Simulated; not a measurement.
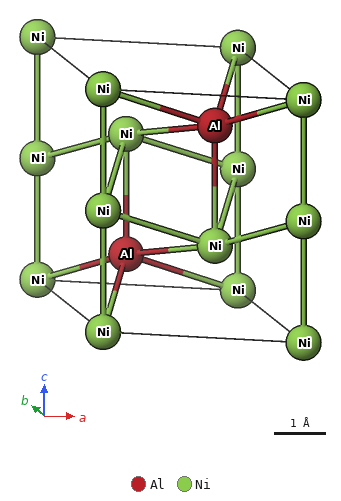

Lattice vibrations of crystalline AlNi2, at the zone centre. A ball-and-stick model of the cell of the calculation, seen slightly off an axis.

These are results of an electronic-structure code, DFT PBE, scalar-relativistic, plane waves, PAW, not measurements.

The input:
```yaml
crystal:
  lattice:
    - [4.0298151538, 0.0, 0.0]
    - [-2.0149075769, 3.4899222957, 0.0]
    - [0.0, 0.0, 4.9686134247]
  atoms:
    - { symbol: Al, position: [0.3333333333, 0.6666666667, 0.191708714] }
    - { symbol: Al, position: [0.6666666667, 0.3333333333, 0.808291286] }
    - { symbol: Ni, position: [0.3333333333, 0.6666666667, 0.6869776469] }
    - { symbol: Ni, position: [0.6666666667, 0.3333333333, 0.3130223531] }
    - { symbol: Ni, position: [0.0, 0.0, 0.5] }
    - { symbol: Ni, position: [0.0, 0.0, 0.0] }
basis:
  ecutwfc: 420
kpoints:
  mp_grid: { grid: [12, 12, 8] }
hamiltonian:
  xc: pbe
scf:
  occupations: { method: fermi_dirac, width: 0.15 }
output:
  eigenvalues: true
phonons:
  method: dfpt
  eigenvectors: true
```

Run as
```bash
dft run input.yaml --threads 2 --pin off --max-ram 7168MiB --backend cpu --events-out ev --progress --plain --runs-dir out
```

The frequencies depend somewhat on the k-mesh and the smearing.

List the optical modes.

Answer. The calculation's cell holds 6 atoms, so there are 15 optical modes, in 10 levels. The optical modes span 2A₁g + 2E_g + 3A₂u + 3E_u. No level is unstable.

```csv
level,symmetry,frequency (cm⁻¹),activity
1,A₁g,123,Raman-active
2,E_g,139,Raman-active
3,A₂u,152,infrared-active
4,E_u,155,infrared-active
5,E_u,224,infrared-active
6,A₂u,260,infrared-active
7,A₂u,295,infrared-active
8,A₁g,316,Raman-active
9,E_u,326,infrared-active
10,E_g,336,Raman-active
```

The crystal is a metal, so free carriers screen the infrared response.

The displacement patterns (one member of each degenerate set), 6 of the levels:

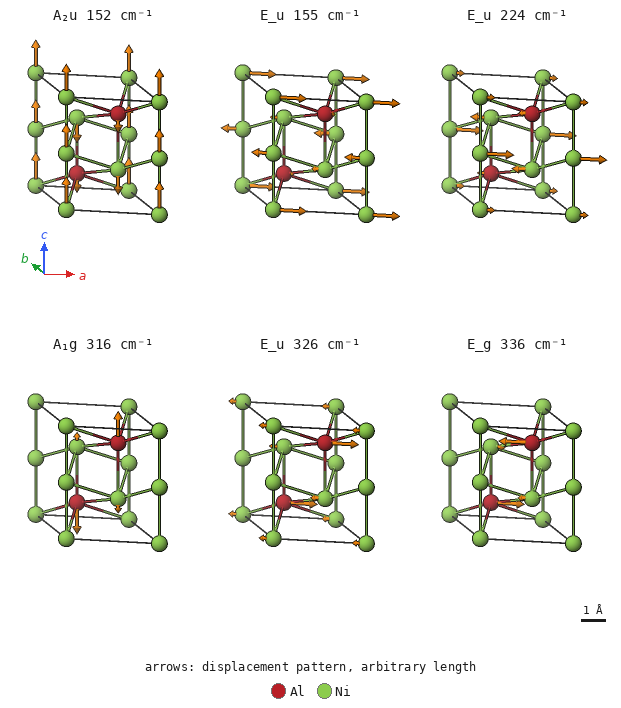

Time and hardware: the PBE phonon run behind this took 9.9 min on 2 threads of Arm Neoverse V2, with a peak memory of 3.2 GiB. The host was shared with other jobs. The program was a development build.
